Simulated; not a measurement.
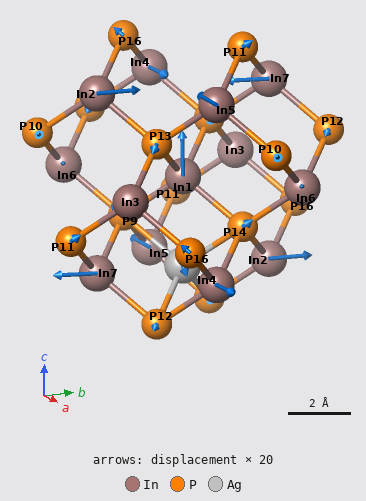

This is a relaxation of a defect cell of composition In8AgP8 (cell charge +1). The starting structure is drawn; blue arrows show the displacements, 20 times their true length.

A ball-and-stick model of the atoms within 5.8 Å of the atom that moves most (axes of the larger cell on standard axes (4 times the calculation's cell)), seen slightly off an axis.

Case: Ag interstitial, charge +1, atoms relaxed.

Theory: DFT PBE, scalar-relativistic, plane waves, PAW. Set-up: plane-wave cutoff 420 eV; k-point mesh 3 × 3 × 3; occupations gaussian; smearing width 0.02 eV; no spin polarisation; atoms relaxed in a fixed cell; force threshold 0.02 eV/Å; at most 60 steps.

### What did the optimiser do to the structure, and how much energy did it gain?

The largest moves, 0.077 Å, are those of In atoms. Largest moves by element: In 0.077 Å, P 0.028 Å, Ag 0.022 Å. The lattice vectors keep their values. Near-neighbour distances that change, for instance: In–P 2.581 → 2.631 Å, Ag–P 2.554 → 2.602 Å, In–P 2.581 → 2.545 Å, Ag–P 2.580 → 2.603 Å. Bond angles that change, for instance: P–In–P 109.5° → 113.3°. Over 3 accepted moves (4 points after the start) the energy falls by 0.232 eV per cell of the calculation. The largest force component goes from 0.96 to 0.0054 eV/Å. 1 step only repeated the SCF at the same geometry.

Limits of the set-up: the periodic images lie only 8.4 Å apart, so the values are limited by the cell's size; the cell is charged, on a uniform background, and energies carry no finite-size correction.

The PBE relaxation behind this (17 atoms in its input) took 2.8 min of wall time on 4 threads of Intel Xeon at 2.5 GHz (Skylake/Cascade Lake), with a peak memory of 1.5 GiB. Launch command: `dft run input.yaml --threads 4 --pin off --max-ram 10240MiB --backend cpu --events-out ev --progress --plain --runs-dir out`. The host was shared with other jobs. The program was a development build.
